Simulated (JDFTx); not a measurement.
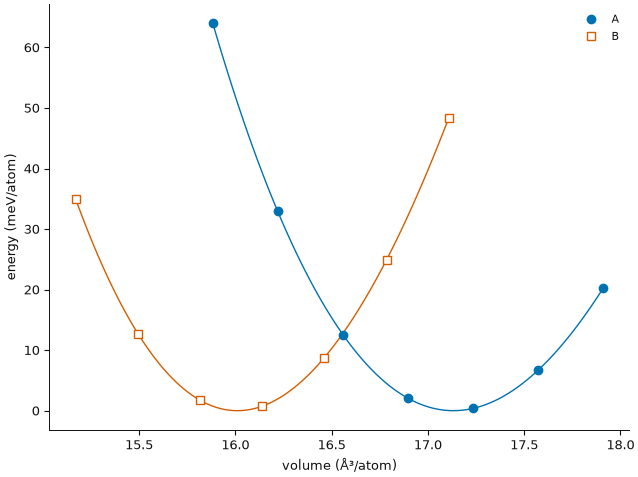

The figure compares two calculations of the energy against volume, each curve from its own zero. The first is for NbRu, space group Pm-3m (No. 221).

The cell holds 2 atoms.

Calculation (JDFTx 1.7.0 (patched build)): plane-wave DFT, no spin polarisation; energies at scaled volumes of the given cell, shape and fractions fixed, counted from the fit's minimum, third-order Birch-Murnaghan fit. Level: PBE.

- k mesh: 8×8×8
- occupations: Fermi–Dirac
- smearing width: 0.05 eV
- potentials: PseudoDojo SR PBE 0.5 standard
- wave cutoff: 1143 eV
- density cutoff: 9143 eV

In the second, Nb is replaced by Hf on all its sites, which gives HfRu in the same structure. The second calculation uses k mesh 8×8×8.

Question: Which of A and B is the second calculation, and what did the change do?

Answer: A. The equilibrium volume rises from 16.01 to 17.13 Å³/atom (+7.0 %) and the bulk modulus falls from 231 to 198 GPa (−14 %).

V0 and the bulk modulus come from third-order Birch–Murnaghan fits.
